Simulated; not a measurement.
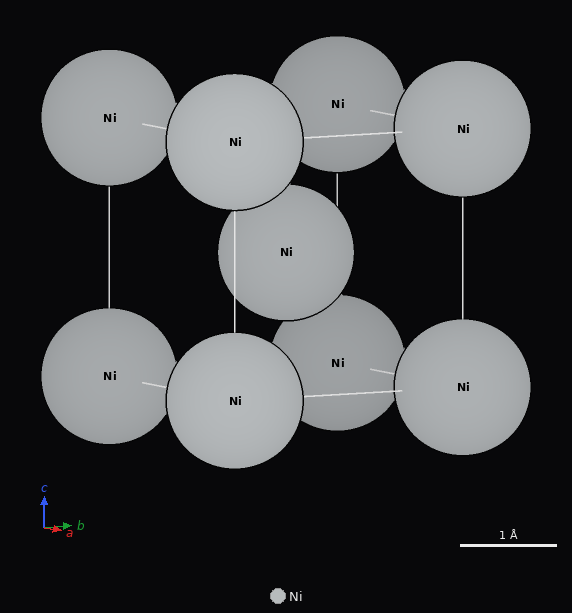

*The structure as given in the input (spheres-only view of the cell 2 times as large as that of the calculation, set on its symmetry axes, seen at an oblique angle).*

# Single-point calculation of Ni (part 1 of 2)

The run: single-point calculation of Ni (1 atom in the cell). Method and program: DFT, LDA, PAW with the program's default frozen-core files, scalar-relativistic, spin-polarised.

The structure derives from a Materials Project entry. Its volume is 0.94 times that of the source entry. It belongs to a series of runs on one base structure; here: volume scaled by 0.94, PAW files.

### What the program printed
```
Engine: dft, aarch64-unknown-linux-gnu
Pseudopotentials: kind: paw
Pseudopotential: Ni, paw, valence charge 18, recommended cutoff 420 eV (normal), Ni.paw
Functional definition: SPW92
  exchange = slater_x
  correlation = pw_c
Crystal: 1 atoms, lattice volume = 9.962 Å³
Basis set: ecut = 420 eV, 201 PW (Γ)
Bands: 14, of which v1, the nominal top of the filled ones, is band 9 counted from 1 (8 counted from 0)
Symmetry: 48 space group operations
Space group: Im-3m (ITA 229), of the structure as read, at distance tolerance 2.2e-5 Å
Magnetic group: BNS 229.140 (UNI 1642), of the structure as read, at distance tolerance 2.2e-5 Å
k-points: 165 of 4913
Non-local potential: Ni, projectors of the file, l = 0: 3, l = 1: 2, l = 2: 3, l = 3: 1
PAW form: soft (Blöchl's): semilocal exchange-correlation on the pseudo side does not see the compensation charge
PAW frozen core: Ni, regenerated for the run's functional, and the local potential with it (the file was generated under x = pbe(κ = 0.804, μ = 0.2195149727645171), c = pbe(β = 0.06672455060314922))
PAW one-centre angular grid: Ni, 590 points (default); XC on 64 Gauss nodes
Initial density: superposition of atomic densities (chi_scale 0.1, normalization cell)
Starting moments: Σ|m| = 1.5 μB on 1 of 1 site
Initial wavefunctions: pseudopotential atomic-orbital guess
Functional: x = slater, c = lda
iter 1 solved again at ethr=6.20e-5 eV; its pass at ethr=3.10e-3 eV (dr2=1.12e-2 eV) is discarded
SCF iter   1: F=—  HF=-5773.129519 eV  |F-HF|=—  |Δ(HF+E_count)|=         —  Δρ=8.93e-2 (↑8.93e-2 ↓7.97e-2)  dr2=1.18e-2  dr2_m=6.44e-1  M=0.759 μB ∫|m|=0.803 μB  β_m=0.30  ethr=6.20e-5  ⟨swp⟩=1.0  Hψ=31343  notcnv=0
preconditioner: auto → none  [metal: Δε(μ)=0.015 eV  Ē_g=17.958 eV  σ=0.050 eV  W_gap=0.08  n_scr=0 (ndim 8)  ℏωp=37.2 eV  f_vac=0.000  D(μ)=1.69/eV (n_scr^D=18)]
SCF iter   2: F=—  HF=-5773.184670 eV  |F-HF|=—  |Δ(HF+E_count)|=   5.52e-2  Δρ=7.59e-2 (↑6.07e-2 ↓7.59e-2)  dr2=1.41e-2  dr2_m=4.22e-1  M=0.701 μB ∫|m|=0.751 μB  β_m=0.30  ethr=6.20e-5  ⟨swp⟩=2.2  Hψ=8498  notcnv=0
SCF iter   3: F=—  HF=-5773.219529 eV  |F-HF|=—  |Δ(HF+E_count)|=   3.49e-2  Δρ=5.75e-2 (↑4.81e-2 ↓5.75e-2)  dr2=5.60e-3  dr2_m=2.52e-1  M=0.673 μB ∫|m|=0.724 μB  β_m=0.30  ethr=6.20e-5  ⟨swp⟩=2.4  Hψ=7303  notcnv=0
SCF iter   4: F=—  HF=-5773.241857 eV  |F-HF|=—  |Δ(HF+E_count)|=   2.23e-2  Δρ=4.20e-2 (↑4.20e-2 ↓3.97e-2)  dr2=2.97e-4  dr2_m=1.52e-1  M=0.651 μB ∫|m|=0.702 μB  β_m=0.30  ethr=3.11e-5  ⟨swp⟩=2.7  Hψ=8934  notcnv=0
SCF iter   5: F=—  HF=-5773.253020 eV  |F-HF|=—  |Δ(HF+E_count)|=   1.12e-2  Δρ=3.49e-2 (↑3.20e-2 ↓3.49e-2)  dr2=5.42e-4  dr2_m=1.02e-1  M=0.623 μB ∫|m|=0.674 μB  β_m=0.30  ethr=1.65e-6  ⟨swp⟩=2.0  Hψ=7937  notcnv=0
SCF iter   6: F=—  HF=-5773.260342 eV  |F-HF|=—  |Δ(HF+E_count)|=   7.32e-3  Δρ=2.88e-2 (↑2.66e-2 ↓2.88e-2)  dr2=3.14e-4  dr2_m=6.99e-2  M=0.600 μB ∫|m|=0.650 μB  β_m=0.30  ethr=1.65e-6  ⟨swp⟩=1.9  Hψ=6036  notcnv=0
SCF iter   7: F=—  HF=-5773.265016 eV  |F-HF|=—  |Δ(HF+E_count)|=   4.67e-3  Δρ=2.34e-2 (↑2.25e-2 ↓2.34e-2)  dr2=5.88e-5  dr2_m=4.81e-2  M=0.580 μB ∫|m|=0.630 μB  β_m=0.30  ethr=1.65e-6  ⟨swp⟩=1.6  Hψ=5499  notcnv=0
SCF iter   8: F=—  HF=-5773.268061 eV  |F-HF|=—  |Δ(HF+E_count)|=   3.04e-3  Δρ=1.95e-2 (↑1.89e-2 ↓1.95e-2)  dr2=2.95e-5  dr2_m=3.36e-2  M=0.564 μB ∫|m|=0.612 μB  β_m=0.30  ethr=3.27e-7  ⟨swp⟩=2.2  Hψ=6972  notcnv=0
SCF iter   9: F=—  HF=-5773.270130 eV  |F-HF|=—  |Δ(HF+E_count)|=   2.07e-3  Δρ=1.64e-2 (↑1.64e-2 ↓1.60e-2)  dr2=7.21e-6  dr2_m=2.40e-2  M=0.549 μB ∫|m|=0.596 μB  β_m=0.30  ethr=1.64e-7  ⟨swp⟩=2.4  Hψ=7308  notcnv=0
Mixer restart at iter 9: flushing history
spin-set hold released at iteration 9 (site moments contracting): the magnetisation degrees of freedom join the quasi-Newton model from the next iteration; the mixer history was flushed
SCF iter  10: F=—  HF=-5773.271577 eV  |F-HF|=—  |Δ(HF+E_count)|=   1.45e-3  Δρ=1.41e-2 (↑1.39e-2 ↓1.41e-2)  dr2=2.88e-6  dr2_m=1.78e-2  M=0.535 μB ∫|m|=0.581 μB  β_m=0.35  ethr=4.01e-8  ⟨swp⟩=2.0  Hψ=7557  notcnv=0
SCF iter  11: F=—  HF=-5773.275003 eV  |F-HF|=—  |Δ(HF+E_count)|=   3.43e-3  Δρ=9.49e-3 (↑9.49e-3 ↓5.94e-3)  dr2=7.18e-4  dr2_m=5.41e-3  M=0.483 μB ∫|m|=0.524 μB  β_m=0.45  ethr=1.60e-8  ⟨swp⟩=2.7  Hψ=10015  notcnv=0
SCF iter  12: F=—  HF=-5773.276373 eV  |F-HF|=—  |Δ(HF+E_count)|=   1.37e-3  Δρ=3.79e-3 (↑3.05e-3 ↓3.79e-3)  dr2=5.10e-5  dr2_m=1.05e-3  M=0.420 μB ∫|m|=0.457 μB  β_m=0.73  ethr=1.60e-8  ⟨swp⟩=2.7  Hψ=10348  notcnv=0
SCF iter  13: F=—  HF=-5773.276808 eV  |F-HF|=—  |Δ(HF+E_count)|=   4.36e-4  Δρ=1.86e-3 (↑1.74e-3 ↓1.86e-3)  dr2=3.23e-6  dr2_m=2.94e-4  M=0.384 μB ∫|m|=0.416 μB  β_m=0.86  ethr=1.60e-8  ⟨swp⟩=3.0  Hψ=8852  notcnv=0
SCF iter  14: F=—  HF=-5773.277112 eV  |F-HF|=—  |Δ(HF+E_count)|=   3.04e-4  Δρ=1.01e-3 (↑1.01e-3 ↓6.11e-4)  dr2=1.04e-5  dr2_m=5.87e-5  M=0.333 μB ∫|m|=0.359 μB  β_m=0.93  ethr=1.60e-8  ⟨swp⟩=3.1  Hψ=9159  notcnv=0
SCF iter  15: F=—  HF=-5773.277228 eV  |F-HF|=—  |Δ(HF+E_count)|=   1.16e-4  Δρ=6.81e-4 (↑6.17e-4 ↓6.81e-4)  dr2=3.04e-7  dr2_m=3.84e-5  M=0.292 μB ∫|m|=0.314 μB  β_m=0.97  ethr=1.60e-8  ⟨swp⟩=2.5  Hψ=8463  notcnv=0
SCF iter  16: F=—  HF=-5773.277333 eV  |F-HF|=—  |Δ(HF+E_count)|=   1.05e-4  Δρ=8.56e-4 (↑8.56e-4 ↓7.08e-4)  dr2=1.31e-6  dr2_m=5.57e-5  M=0.251 μB ∫|m|=0.270 μB  β_m=0.46  ethr=1.69e-9  ⟨swp⟩=3.3  Hψ=10114  notcnv=0
SCF iter  17: F=—  HF=-5773.277486 eV  |F-HF|=—  |Δ(HF+E_count)|=   1.53e-4  Δρ=1.08e-3 (↑1.08e-3 ↓9.91e-4)  dr2=5.94e-7  dr2_m=9.82e-5  M=0.203 μB ∫|m|=0.219 μB  β_m=0.93  ethr=1.69e-9  ⟨swp⟩=3.4  Hψ=10329  notcnv=0
SCF iter  18: F=—  HF=-5773.277270 eV  |F-HF|=—  |Δ(HF+E_count)|=   2.16e-4  Δρ=7.05e-4 (↑7.05e-4 ↓6.77e-4)  dr2=1.09e-7  dr2_m=4.35e-5  M=0.275 μB ∫|m|=0.296 μB  β_m=0.70  ethr=1.69e-9  ⟨swp⟩=3.5  Hψ=11086  notcnv=0
SCF iter  19: F=—  HF=-5773.277317 eV  |F-HF|=—  |Δ(HF+E_count)|=   4.72e-5  Δρ=7.70e-4 (↑7.70e-4 ↓7.37e-4)  dr2=1.28e-7  dr2_m=5.18e-5  M=0.257 μB ∫|m|=0.276 μB  β_m=0.25  ethr=5.56e-10  ⟨swp⟩=11.1  Hψ=40471  notcnv=0
SCF iter  20: F=—  HF=-5773.277242 eV  |F-HF|=—  |Δ(HF+E_count)|=   7.47e-5  Δρ=6.85e-4 (↑6.85e-4 ↓6.69e-4)  dr2=1.25e-7  dr2_m=4.17e-5  M=0.286 μB ∫|m|=0.308 μB  β_m=0.31  ethr=6.05e-10  ⟨swp⟩=3.4  Hψ=10537  notcnv=0
SCF iter  21: F=—  HF=-5773.277044 eV  |F-HF|=—  |Δ(HF+E_count)|=   1.98e-4  Δρ=1.11e-3 (↑1.10e-3 ↓1.11e-3)  dr2=8.97e-8  dr2_m=1.11e-4  M=0.352 μB ∫|m|=0.379 μB  β_m=0.32  ethr=5.56e-10  ⟨swp⟩=8.1  Hψ=38579  notcnv=0  recentre
SCF iter  22: F=—  HF=-5773.277162 eV  |F-HF|=—  |Δ(HF+E_count)|=   1.18e-4  Δρ=7.40e-4 (↑7.40e-4 ↓7.35e-4)  dr2=7.48e-8  dr2_m=4.96e-5  M=0.318 μB ∫|m|=0.342 μB  β_m=0.19  ethr=4.98e-10  ⟨swp⟩=11.4  Hψ=41850  notcnv=0
SCF iter  23: F=—  HF=-5773.277000 eV  |F-HF|=—  |Δ(HF+E_count)|=   1.62e-4  Δρ=1.28e-3 (↑1.28e-3 ↓1.23e-3)  dr2=3.37e-7  dr2_m=1.44e-4  M=0.361 μB ∫|m|=0.389 μB  β_m=0.09  ethr=4.16e-10  ⟨swp⟩=11.7  Hψ=42423  notcnv=0  recentre
SCF iter  24: F=—  HF=-5773.277262 eV  |F-HF|=—  |Δ(HF+E_count)|=   2.62e-4  Δρ=7.01e-4 (↑7.01e-4 ↓6.70e-4)  dr2=1.53e-7  dr2_m=4.28e-5  M=0.278 μB ∫|m|=0.299 μB  β_m=0.20  ethr=4.16e-10  ⟨swp⟩=4.1  Hψ=13108  notcnv=0
SCF iter  25: F=—  HF=-5773.277084 eV  |F-HF|=—  |Δ(HF+E_count)|=   1.78e-4  Δρ=9.69e-4 (↑9.69e-4 ↓9.34e-4)  dr2=1.47e-7  dr2_m=8.26e-5  M=0.342 μB ∫|m|=0.368 μB  β_m=0.05  ethr=4.16e-10  ⟨swp⟩=12.2  Hψ=43399  notcnv=0
SCF iter  26: F=—  HF=-5773.277176 eV  |F-HF|=—  |Δ(HF+E_count)|=   9.19e-5  Δρ=7.35e-4 (↑7.35e-4 ↓6.98e-4)  dr2=1.49e-7  dr2_m=4.68e-5  M=0.313 μB ∫|m|=0.337 μB  β_m=0.11  ethr=4.16e-10  ⟨swp⟩=3.5  Hψ=11238  notcnv=0
SCF iter  27: F=—  HF=-5773.277417 eV  |F-HF|=—  |Δ(HF+E_count)|=   2.41e-4  Δρ=9.57e-4 (↑9.57e-4 ↓9.03e-4)  dr2=2.34e-7  dr2_m=7.89e-5  M=0.223 μB ∫|m|=0.240 μB  β_m=0.18  ethr=4.16e-10  ⟨swp⟩=4.2  Hψ=12509  notcnv=0  defer=2
SCF iter  28: F=—  HF=-5773.277929 eV  |F-HF|=—  |Δ(HF+E_count)|=   5.12e-4  Δρ=1.24e-3 (↑1.11e-3 ↓1.24e-3)  dr2=3.19e-6  dr2_m=1.20e-4  M=0.100 μB ∫|m|=0.108 μB  β_m=0.11  ethr=4.16e-10  ⟨swp⟩=4.6  Hψ=14341  notcnv=0  defer=8
SCF iter  29: F=—  HF=-5773.277352 eV  |F-HF|=—  |Δ(HF+E_count)|=   5.78e-4  Δρ=8.29e-4 (↑8.29e-4 ↓8.15e-4)  dr2=1.22e-7  dr2_m=6.15e-5  M=0.245 μB ∫|m|=0.263 μB  β_m=0.12  ethr=4.16e-10  ⟨swp⟩=4.9  Hψ=15408  notcnv=0  defer=8
SCF iter  30: F=—  HF=-5773.277531 eV  |F-HF|=—  |Δ(HF+E_count)|=   1.79e-4  Δρ=1.13e-3 (↑1.10e-3 ↓1.13e-3)  dr2=3.83e-7  dr2_m=1.13e-4  M=0.192 μB ∫|m|=0.207 μB  β_m=0.04  ethr=4.16e-10  ⟨swp⟩=12.1  Hψ=42839  notcnv=0
SCF iter  31: F=—  HF=-5773.277359 eV  |F-HF|=—  |Δ(HF+E_count)|=   1.72e-4  Δρ=8.45e-4 (↑8.45e-4 ↓8.20e-4)  dr2=1.87e-7  dr2_m=6.31e-5  M=0.242 μB ∫|m|=0.261 μB  β_m=0.09  ethr=4.16e-10  ⟨swp⟩=3.7  Hψ=11771  notcnv=0  defer=2
SCF iter  32: F=—  HF=-5773.277408 eV  |F-HF|=—  |Δ(HF+E_count)|=   4.95e-5  Δρ=9.30e-4 (↑9.30e-4 ↓9.23e-4)  dr2=1.25e-7  dr2_m=7.82e-5  M=0.226 μB ∫|m|=0.243 μB  β_m=0.01  ethr=4.16e-10  ⟨swp⟩=3.2  Hψ=9553  notcnv=0  defer=1
SCF iter  33: F=—  HF=-5773.277594 eV  |F-HF|=—  |Δ(HF+E_count)|=   1.86e-4  Δρ=1.21e-3 (↑1.17e-3 ↓1.21e-3)  dr2=5.65e-7  dr2_m=1.29e-4  M=0.176 μB ∫|m|=0.190 μB  β_m=0.04  ethr=4.16e-10  ⟨swp⟩=11.7  Hψ=42421  notcnv=0
SCF iter  34: F=—  HF=-5773.277240 eV  |F-HF|=—  |Δ(HF+E_count)|=   3.54e-4  Δρ=7.15e-4 (↑7.15e-4 ↓6.14e-4)  dr2=5.87e-7  dr2_m=4.02e-5  M=0.287 μB ∫|m|=0.309 μB  β_m=0.06  ethr=4.16e-10  ⟨swp⟩=4.4  Hψ=13720  notcnv=0  defer=2
SCF iter  35: F=—  HF=-5773.277031 eV  |F-HF|=—  |Δ(HF+E_count)|=   2.09e-4  Δρ=1.17e-3 (↑1.17e-3 ↓1.12e-3)  dr2=2.49e-7  dr2_m=1.19e-4  M=0.355 μB ∫|m|=0.382 μB  β_m=0.04  ethr=4.16e-10  ⟨swp⟩=4.0  Hψ=12080  notcnv=0  defer=13  recentre
SCF iter  36: F=—  HF=-5773.277471 eV  |F-HF|=—  |Δ(HF+E_count)|=   4.39e-4  Δρ=1.03e-3 (↑1.03e-3 ↓1.02e-3)  dr2=1.62e-7  dr2_m=9.56e-5  M=0.208 μB ∫|m|=0.224 μB  β_m=0.05  ethr=4.16e-10  ⟨swp⟩=4.9  Hψ=15391  notcnv=0  defer=12
SCF iter  37: F=—  HF=-5773.277519 eV  |F-HF|=—  |Δ(HF+E_count)|=   4.82e-5  Δρ=1.11e-3 (↑1.09e-3 ↓1.11e-3)  dr2=3.53e-7  dr2_m=1.10e-4  M=0.195 μB ∫|m|=0.210 μB  β_m=0.06  ethr=4.16e-10  ⟨swp⟩=3.0  Hψ=9519  notcnv=0  defer=11
SCF iter  38: F=—  HF=-5773.277596 eV  |F-HF|=—  |Δ(HF+E_count)|=   7.76e-5  Δρ=1.19e-3 (↑1.18e-3 ↓1.19e-3)  dr2=3.27e-7  dr2_m=1.27e-4  M=0.176 μB ∫|m|=0.189 μB  β_m=0.10  ethr=4.16e-10  ⟨swp⟩=3.3  Hψ=9823  notcnv=0  defer=12
SCF iter  39: F=—  HF=-5773.277749 eV  |F-HF|=—  |Δ(HF+E_count)|=   1.52e-4  Δρ=1.35e-3 (↑1.22e-3 ↓1.35e-3)  dr2=2.72e-6  dr2_m=1.46e-4  M=0.141 μB ∫|m|=0.152 μB  β_m=0.02  ethr=4.16e-10  ⟨swp⟩=3.6  Hψ=10892  notcnv=0  defer=12
SCF iter  40: F=—  HF=-5773.277802 eV  |F-HF|=—  |Δ(HF+E_count)|=   5.37e-5  Δρ=1.40e-3 (↑1.22e-3 ↓1.40e-3)  dr2=6.25e-6  dr2_m=1.47e-4  M=0.130 μB ∫|m|=0.140 μB  ethr=4.16e-10  ⟨swp⟩=3.2  Hψ=21212  notcnv=0
Mixer restart at iter 40: flushing history
iteration 40: the SCF's residuals had fallen too slowly under its mixing. It goes on by minimising its free energy, and can end on another state than longer mixing would; under `scf.algorithm: density_mixing` no SCF does so, but by `scf.convergence.dm_fallback`
```

Cost: the run behind this took 24 s (wall time) on one thread of Arm Neoverse V2, with a peak memory of 0.39 GiB. Command: `dft run input.yaml --threads 1 --pin off --max-ram 3072MiB --backend cpu --events-out ev --progress --plain --runs-dir out`. The host was shared, so the time is rough. The program was a development build.
